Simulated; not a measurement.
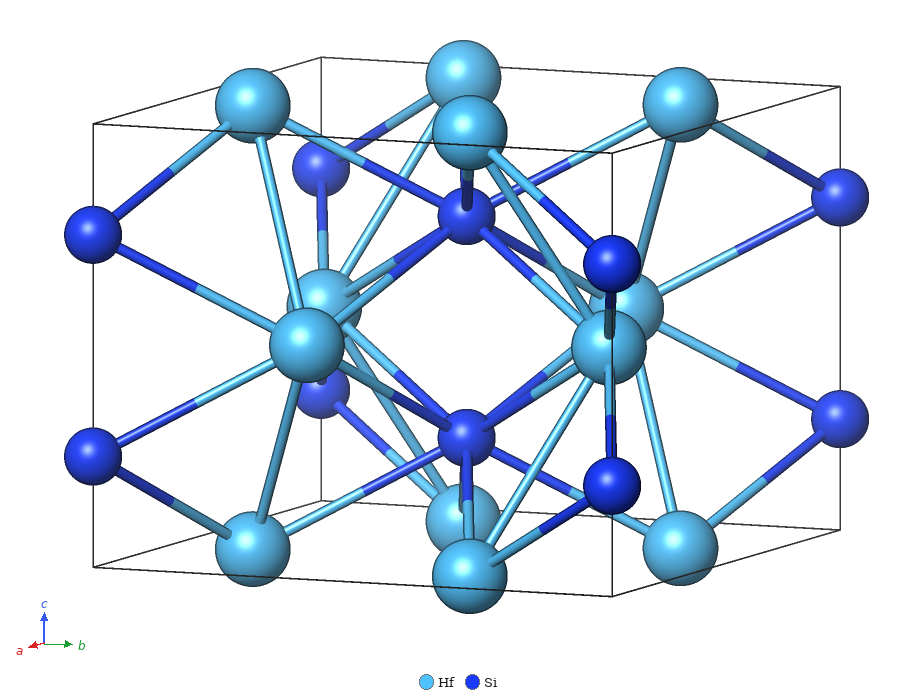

We look at a ball-and-stick model of the crystal slightly off an axis. One conventional unit cell is framed, with atoms on its boundary repeated. Cell: a = 6.58 Å, b = 6.58 Å, c = 5.19 Å, α = 90.00°, β = 90.00°, γ = 90.00°.

It goes back to a structure listed in the Materials Project. Earlier steps of the study may have refined or changed the cell and positions. It went into a calculation with the program.

What can be read from this drawing?

Its composition is Hf2Si. The symmetry is that of I4/mcm (No. 140), on a body-centred tetragonal lattice. The cell holds 12 atoms (8 Hf, 4 Si), Z = 4. The coordination shell of Hf holds four Si and three Hf (about 2.8 Å to Si, 2.9 to 3.1 Å to Hf). Some metal-metal contacts may not be counted. The bonds build a three-dimensional framework.

Run with an electronic-structure code, DFT PBE, scalar-relativistic, plane waves, PAW and these settings: plane-wave cutoff 420 eV, k-points about 0.15 Å⁻¹ apart, Gaussian smearing of 0.1 eV, no spin polarisation.

Does it come out as a metal, or with a gap?

No gap: in this calculation bands cross the Fermi level.

How are the electrons shared out in a Bader analysis?

Hf +0.76 e; Si -1.52 e.

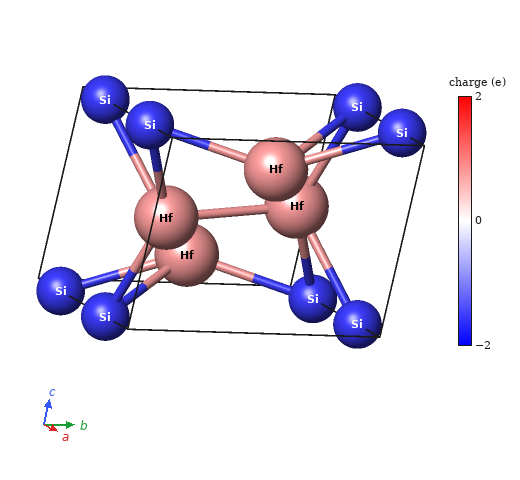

The atoms coloured by those charges. The run's cell of 6 atoms is drawn in a reduced setting, so axes and origin can differ from the first picture.

Do the forces and the stress vanish for this geometry?

Yes. All forces vanish to within 0.01 eV/Å. The pressure is 0.0 GPa, close to zero.

Time and hardware: a run of the PBE single point behind this (6 atoms in its input) took 2.6 min on one thread of AMD EPYC 7R13 (Zen 3), with a peak memory of 1.5 GiB. The command was `dft run input.yaml --threads 1 --pin off --max-ram 2560MiB --backend cpu --events-out ev --progress --plain --runs-dir out`. The host was shared with other jobs. The program was a development build.
